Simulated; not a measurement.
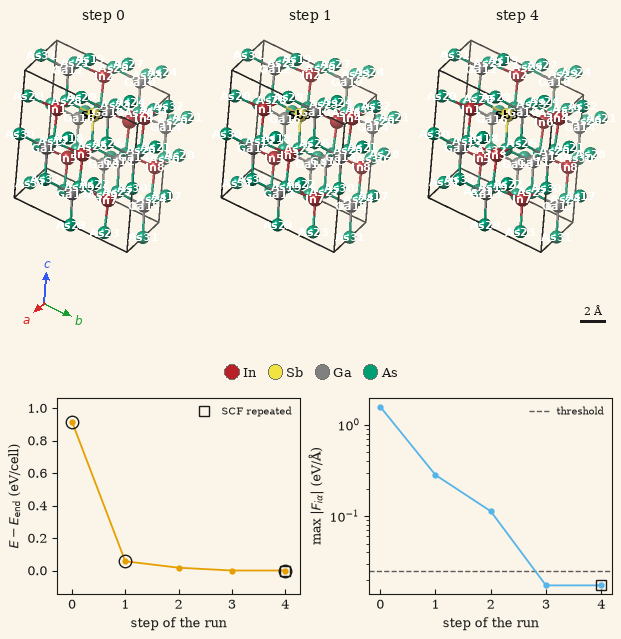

Frames of a relaxation of a defect cell of composition In8Ga7SbAs16, marked on the history of the run. The picture is a ball-and-stick view of the cell of the calculation (origin shifted), seen slightly off an axis.

Case: Sb on a Ga site (b), charge +0, atoms relaxed at the host's cell.

All numbers below come from an electronic-structure code, DFT PBE, scalar-relativistic, plane waves, PAW.

Input file:
```yaml
crystal:
  lattice:
    - [0.0, -8.4181630962, 5.9997409579]
    - [-8.4181630962, 0.0, -5.9997409579]
    - [8.4181630962, 0.0, -5.9997409579]
  atoms:
    - { symbol: In, position: [0.5, 0.0, 0.0] }
    - { symbol: In, position: [0.0, 0.25, 0.25] }
    - { symbol: In, position: [0.5, 0.25, 0.75] }
    - { symbol: In, position: [0.5, 0.75, 0.25] }
    - { symbol: In, position: [0.0, 0.0, 0.5] }
    - { symbol: In, position: [0.0, 0.5, 0.0] }
    - { symbol: In, position: [0.5, 0.5, 0.5] }
    - { symbol: In, position: [0.0, 0.75, 0.75] }
    - { symbol: Sb, position: [0.25, 0.25, 1.0] }
    - { symbol: Ga, position: [0.75, 0.5, 0.25] }
    - { symbol: Ga, position: [0.25, 0.5, 0.75] }
    - { symbol: Ga, position: [0.25, 0.0, 0.25] }
    - { symbol: Ga, position: [0.75, 0.25, 0.5] }
    - { symbol: Ga, position: [0.75, 0.75, 1.0] }
    - { symbol: Ga, position: [0.25, 0.75, 0.5] }
    - { symbol: Ga, position: [0.75, 0.0, 0.75] }
    - { symbol: As, position: [0.5, 0.9903642791, 0.7403642791] }
    - { symbol: As, position: [0.0, 0.2403642791, 0.9903642791] }
    - { symbol: As, position: [0.5, 0.2403642791, 0.4903642791] }
    - { symbol: As, position: [0.5, 0.7403642791, 0.9903642791] }
    - { symbol: As, position: [0.0, 0.9903642791, 0.2403642791] }
    - { symbol: As, position: [0.0, 0.4903642791, 0.7403642791] }
    - { symbol: As, position: [0.5, 0.4903642791, 0.2403642791] }
    - { symbol: As, position: [0.0, 0.7403642791, 0.4903642791] }
    - { symbol: As, position: [0.25, 0.2596357209, 0.7596357209] }
    - { symbol: As, position: [0.75, 0.5096357209, 0.0096357209] }
    - { symbol: As, position: [0.25, 0.5096357209, 0.5096357209] }
    - { symbol: As, position: [0.25, 0.0096357209, 0.0096357209] }
    - { symbol: As, position: [0.75, 0.2596357209, 0.2596357209] }
    - { symbol: As, position: [0.75, 0.7596357209, 0.7596357209] }
    - { symbol: As, position: [0.25, 0.7596357209, 0.2596357209] }
    - { symbol: As, position: [0.75, 0.0096357209, 0.5096357209] }
basis:
  ecutwfc: 420
  xc_grid: 2
kpoints:
  mp_grid: { grid: [3, 3, 3], shift: [0.0, 0.0, 0.0] }
hamiltonian:
  xc: pbe
scf:
  occupations: { method: gaussian, width: 0.1 }
output:
  forces: true
  stress: false
  eigenvalues: true
  write_density: true
  write_potential: true
  elf: true
  volumetric_format: npy
relax:
  adjacent_minimum: "off"
  f_tol: 0.025
  max_steps: 45
```

Launched with:
```bash
dft run input.yaml --threads 4 --pin off --max-ram 10240MiB --backend cpu --events-out ev --progress --plain --runs-dir out
```

What happens along the run?

After 3 accepted moves (4 points after the start) the energy has fallen by 0.917 eV per cell of the calculation. Largest force component: 1.6 eV/Å at the start, 0.017 eV/Å at the end. 1 step only repeated the SCF at the same geometry. The largest moves, 0.25 Å, are those of As18, As23, As25 and As28. As25 goes roughly along −c. Largest moves by element: As 0.25 Å, Ga 0.09 Å, In 0.06 Å. Sb stays in place. The cell stays as it was. Among the contacts that change: Sb9–As18 2.519 → 2.773 Å, Ga10–As23 2.519 → 2.484 Å, Ga10–As24 2.519 → 2.489 Å, Ga13–As19 2.519 → 2.501 Å. Bond angles that change, for instance: As20–In1–As28 111.8° → 106.3°, In1–As28–Sb9 109.6° → 104.4°, As25–Ga11–As27 113.3° → 108.3°. The run took 3.9 min on 4 threads of AMD EPYC 7B13 (Zen 3) (shared host), peak memory 4.8 GiB. From step 0 to 1: As atoms move most (0.20 Å), energy −0.860 eV per cell of the calculation. From step 1 to 4: As atoms move most (0.06 Å), energy −56.9 meV per cell of the calculation.

```json
{"step": "0", "E − E(0), meV/atom": "0.00", "largest force component, eV/Å": "1.5776", "note": ""}
{"step": "1", "E − E(0), meV/atom": "-26.88", "largest force component, eV/Å": "0.2820", "note": ""}
{"step": "2", "E − E(0), meV/atom": "-28.12", "largest force component, eV/Å": "0.1131", "note": ""}
{"step": "3", "E − E(0), meV/atom": "-28.65", "largest force component, eV/Å": "0.0174", "note": ""}
{"step": "4", "E − E(0), meV/atom": "-28.65", "largest force component, eV/Å": "0.0174", "note": "same geometry, SCF repeated"}
```
